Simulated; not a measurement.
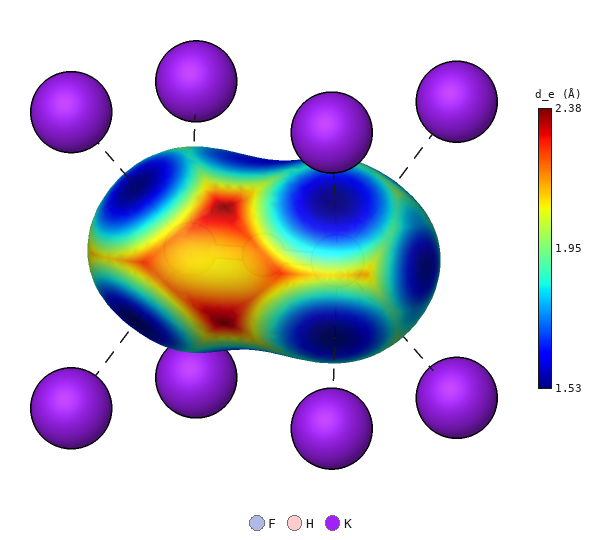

Hirshfeld surface computed for one HF₂ unit (covalently bonded non-metal atoms) in KHF2 (I4/mcm), coloured by d_e. Dashed lines lead to the closest neighbours outside.

The surface is where the fragment's share of the procrystal density (the sum of the densities of spherically averaged neutral Hartree-Fock atoms) equals one half. d_i and d_e are the distances from the surface to the nearest nucleus inside and outside. X–H bonds are as in the structure, not normalised.

The cell is taken from the end point of a relaxation with DFT, PBE, plane waves, PAW.

```cif
data_structure
_symmetry_space_group_name_H-M 'P 1'
_symmetry_Int_Tables_number 1
_cell_length_a 5.7503
_cell_length_b 5.7503
_cell_length_c 6.9261
_cell_angle_alpha 90.000
_cell_angle_beta 90.000
_cell_angle_gamma 90.000
_cell_volume 229.02
loop_
_atom_site_label
_atom_site_type_symbol
_atom_site_fract_x
_atom_site_fract_y
_atom_site_fract_z
_atom_site_occupancy
K1 K 0.00000 0.00000 0.25000 1
K2 K 0.00000 0.00000 0.75000 1
H1 H 0.00000 0.50000 0.00000 1
H2 H 0.50000 0.00000 0.00000 1
F1 F 0.14139 0.64139 0.00000 1
F2 F 0.35861 0.14139 0.00000 1
F3 F 0.35861 0.85861 0.50000 1
F4 F 0.14139 0.35861 0.50000 1
K3 K 0.50000 0.50000 0.75000 1
K4 K 0.50000 0.50000 0.25000 1
H3 H 0.50000 0.00000 0.50000 1
H4 H 0.00000 0.50000 0.50000 1
F5 F 0.64139 0.14139 0.50000 1
F6 F 0.85861 0.64139 0.50000 1
F7 F 0.85861 0.35861 0.00000 1
F8 F 0.64139 0.85861 0.00000 1
```

What is the shortest distance from the fragment to an atom outside it?

F–K, 2.81 Å.

How is the surface shared among contacts (nearest atom inside ··· nearest atom outside)?

F···K 58 %, H···F 12 %, F···H 11 %, F···F 8.0 %, H···H 5.9 %, H···K 4.9 %. The surface faces 14 neighbours with more than 2 % of its area each: 8 K + 4 H + 2 F.

Give the size and shape of the surface.

It encloses about 24.4 Å³, has an area of about 44 Å² and a globularity of 0.93 (1 for a sphere).

Run time: the PBE relaxation behind this (8 atoms in its input) took 14 s on 2 threads of AMD EPYC 7R13 (Zen 3), with a peak memory of 0.56 GiB. Launch command: `dft run input.yaml --threads 2 --pin off --max-ram 29491MiB --backend cpu --events-out ev --progress --plain --runs-dir out`. The host was shared with other jobs. The program was a development build.
